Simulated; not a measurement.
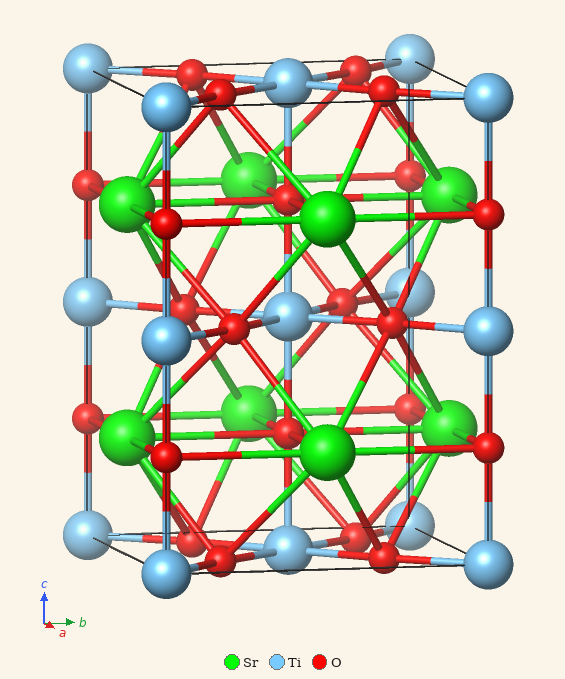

We look at a ball-and-stick model of the crystal slightly off an axis. The wireframe shows the conventional unit cell.

SrTiO3, space group I4/mcm (No. 140), a = 5.518 Å, b = 5.518 Å, c = 7.827 Å, α = 90.00°, β = 90.00°, γ = 90.00°. It goes back to a structure listed in the Materials Project. Earlier steps of the study may have refined or changed the cell and positions. It was the input of a calculation with the program.

This one geometry was computed with an electronic-structure code (DFT, plane waves, PAW) at six levels of theory: PBE, PBE0, HSE06, LDA, PBE with spin-orbit coupling and LC-wPBE. It was relaxed beforehand with r2SCAN.

Q: Which level gives the highest pressure at this volume, and what does that say about its equilibrium volume?

A: Highest: PBE (4.0 GPa) and PBE with spin-orbit coupling (4.0 GPa), which points to the largest equilibrium volume. Lowest, with the smallest volume: LDA (-7.6 GPa). Levels within 0.5 GPa of each other can't be told apart.

Q: How does the band gap change with the level of theory?

A: LDA: a gap of 1.84 eV, direct; PBE with spin-orbit coupling: a gap of 1.93 eV, direct; PBE: a gap of 1.94 eV, direct; HSE06: a gap of 3.39 eV, direct; PBE0: a gap of 4.13 eV, direct; LC-wPBE: a gap of 8.66 eV, direct.

Q: Collect the results in a table.

A:
| level | cutoff (eV) | k-mesh of the run's cell | gap (eV) | pressure (GPa) |
| --- | --- | --- | --- | --- |
| PBE | 420 | 6×6×6 | 1.94 | 4.0 |
| PBE0 | 420 | 4×4×4 | 4.13 | -1.9 |
| HSE06 | 420 | 4×4×4 | 3.39 | -1.8 |
| LDA | 420 | 6×6×6 | 1.84 | -7.6 |
| PBE with spin-orbit coupling | 420 | 6×6×6 | 1.93 | 4.0 |
| LC-wPBE | 420 | 4×4×4 | 8.66 | -3.6 |

Gaps are taken on the k-mesh, the band path or extra points of each run.

Time and hardware: 6 timed runs behind this (inputs of 10 atoms) needed 5.2 s to 2.4 min of wall time each (median 52 s), on 2 threads of AMD EPYC 7R13 (Zen 3), plus one NVIDIA H100 GPU for 4 of the runs. Of these: LDA single point, 7.1 s on 2 threads; PBE band structure, 11 s on 2 threads; HSE06 single point, 98 s on one NVIDIA H100 GPU, with 2 threads; LC-wPBE single point, 2.4 min on one NVIDIA H100 GPU, with 2 threads. The times give a sense of scale, and aren't a controlled comparison. The hosts were shared, and the program was a development build.
